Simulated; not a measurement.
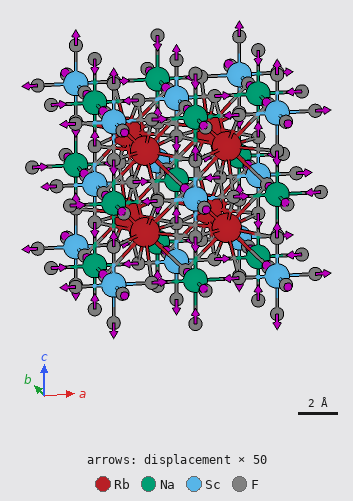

A relaxation of solid Rb₂NaScF₆ (built on the database type). The starting structure is drawn; purple arrows show the displacements (the part carried along by the change of the cell is left out), 50 times their true length.

A ball-and-stick model of the conventional cell (4 times the calculation's cell), seen slightly off an axis. Lengths and directions refer to the drawn axes.

Case: structure listed in a database for this formula (Fm-3m, No. 225).

The calculation used an electronic-structure code, DFT r2SCAN, scalar-relativistic, plane waves, PAW.

Input
```yaml
crystal:
  lattice:
    - [0.0, 4.374532, 4.374532]
    - [4.374532, 0.0, 4.374532]
    - [4.374532, 4.374532, 0.0]
  atoms:
    - { symbol: Rb, position: [0.75, 0.75, 0.75] }
    - { symbol: Rb, position: [0.25, 0.25, 0.25] }
    - { symbol: Na, position: [0.5, 0.5, 0.5] }
    - { symbol: Sc, position: [0.0, 0.0, 0.0] }
    - { symbol: F, position: [0.766769, 0.233231, 0.233231] }
    - { symbol: F, position: [0.233231, 0.233231, 0.766769] }
    - { symbol: F, position: [0.233231, 0.766769, 0.766769] }
    - { symbol: F, position: [0.233231, 0.766769, 0.233231] }
    - { symbol: F, position: [0.766769, 0.233231, 0.766769] }
    - { symbol: F, position: [0.766769, 0.766769, 0.233231] }
basis:
  ecutwfc: 500
kpoints:
  mp_grid: { grid: [6, 6, 6] }
hamiltonian:
  xc: r2scan
scf:
  occupations: { method: gaussian, width: 0.02 }
output:
  forces: true
  stress: true
  eigenvalues: true
relax:
  adjacent_minimum: "off"
  f_tol: 0.01
  max_steps: 80
  cell: { stress_tol: 0.05 }
```

Launched with:
```bash
dft run input.yaml --threads 1 --pin off --max-ram 2560MiB --backend cpu --events-out ev --progress --plain --runs-dir out
```

Atoms of which element are displaced furthest, and by how much?

Fluorine: up to 0.018 Å, against 0.000 Å for rubidium.

What happened in the run?

The largest moves relative to the cell, 0.018 Å, are those of F5, F6, F7, F8, F9 and F10. F8 goes along +b. Rb and Sc and Na stay in place. Cell: a = b = c 8.749 → 8.570 Å (−2.0 %). Volume −6.0 %. Among the contacts that change: Na3–F10 2.334 → 2.269 Å, Rb1–F10 3.097 → 3.033 Å, Sc4–F10 2.041 → 2.016 Å. The space group stays Fm-3m (No. 225). After 3 accepted moves (4 points after the start) the energy has fallen by 83.8 meV per cell of the calculation. The largest force component goes from 0.17 to 0.0029 eV/Å. The pressure goes from −2.80 to 0.02 GPa. At 1 point the geometry stayed and the basis and grid were re-selected for the new cell (energy shift of 6.9 meV per cell of the calculation at most each time). The run took 91 s on 1 thread of Arm Neoverse V2 (shared host), peak memory 0.98 GiB.
